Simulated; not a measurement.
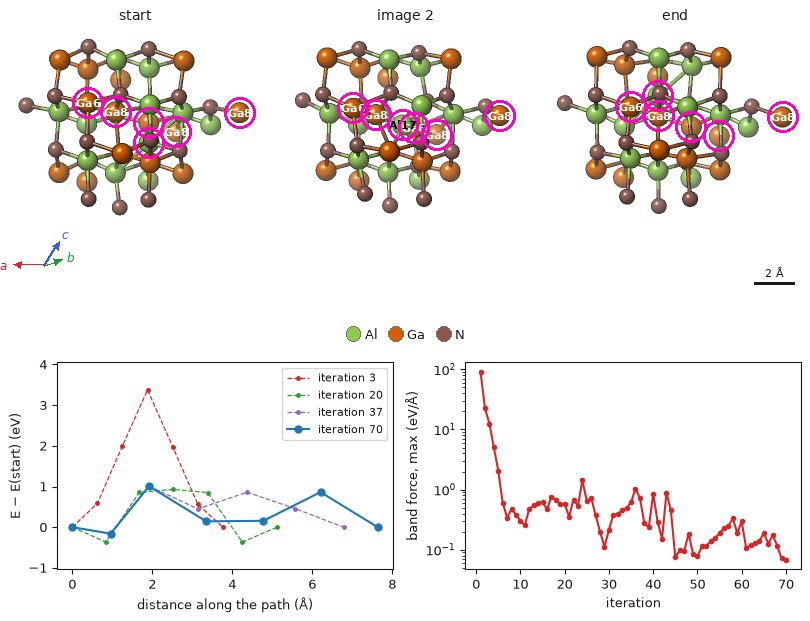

NEB run on a defect cell of composition Al₅Ga₄N₈ (17 atoms in the cell). Images are numbered from 0 (start) to 6 (end). The plot follows the band through its iterations. The picture is a ball-and-stick view of the atoms within 5.2 Å of the middle of the path, seen from a free direction. The atoms that move most are ringed. Bonds to atoms that aren't drawn are left out.

The calculation used DFT PBE, scalar-relativistic, plane waves, PAW. Run with plane-wave cutoff 420 eV; k-point mesh 3 × 3 × 3; Gaussian smearing 0.02 eV; 5 movable images; climbing image.

Question: Judge this run.

Answer: The result isn't final. The band hadn't converged when the run stopped after 70 iterations. The largest component of the band force went from 91 to 0.067 eV/Å. The barrier read from it is provisional, though the highest image hardly moved in the last two iterations. The first iteration put the highest image at 25.37 eV. Relative to the start the highest point is image 2 at +1.01 eV and the end lies at 0.00 eV, but the profile dips to −0.16 eV at image 1 on the way, so there may be more than one step; on an unconverged band the side maxima are provisional.

Limits of the set-up: the periodic images lie only 6.3 Å apart, so the values are limited by the cell's size.

Run time: the PBE path search behind this (17 atoms in its input) lasted 10 min of wall time on 4 threads of AMD EPYC 9R45 (Zen 5), with a peak memory of 1.4 GiB. Command: `dft run input.yaml --threads 4 --pin off --max-ram 10240MiB --backend cpu --events-out ev --progress --plain --runs-dir out`. The host was shared, and the program was a development build.
